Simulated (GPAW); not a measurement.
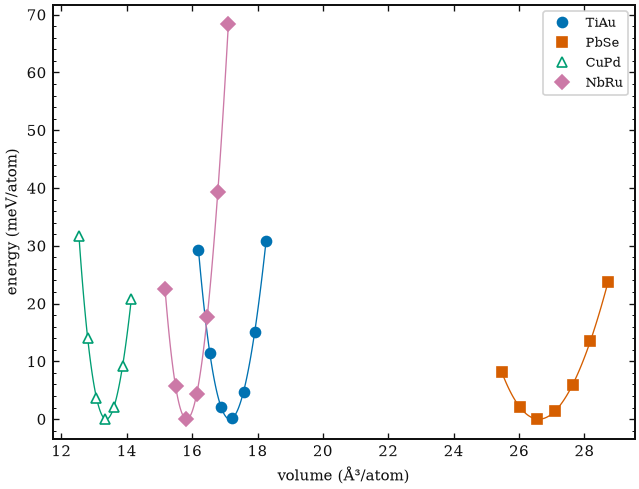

How it was computed, with GPAW 26.7.0: PAW DFT in plane waves, on a grid or in atomic orbitals, no spin polarisation; energies at scaled volumes of the given cell, shape and fractions fixed, counted from the fit's minimum, third-order Birch-Murnaghan fit. Level: r2SCAN.

occupations Fermi–Dirac; smearing width 0.05 eV; potentials GPAW PAW data sets (gpaw data 1.2.1); wave cutoff 600 eV.

**Figure.** Energy against volume, with one curve for each compound, for CuPd, NbRu, PbSe and TiAu (all in space group Pm-3m (No. 221)).

Settings that differ: TiAu: k mesh 8×8×8; PbSe: k mesh 7×7×7; CuPd: k mesh 9×9×9; NbRu: k mesh 8×8×8.

The fitted equilibrium volumes, smallest first, are CuPd 13.372, NbRu 15.833, TiAu 17.153, PbSe 26.607 Å³/atom. The fitted bulk moduli, smallest first, are PbSe 50.5, TiAu 156.2, CuPd 170.3, NbRu 242.9 GPa.

Caveats: the fit and the printed pressures may not fully agree, or the minimum may lie near the end of the range; spin-orbit coupling left out, heavy elements (TiAu, PbSe).

Time and hardware: 4 timed runs behind this (r2SCAN equation of state; inputs of 2 atoms) needed 4.6 to 6.6 min of wall time each, on one thread of Arm Neoverse V2. The hosts were shared, so the times are rough.
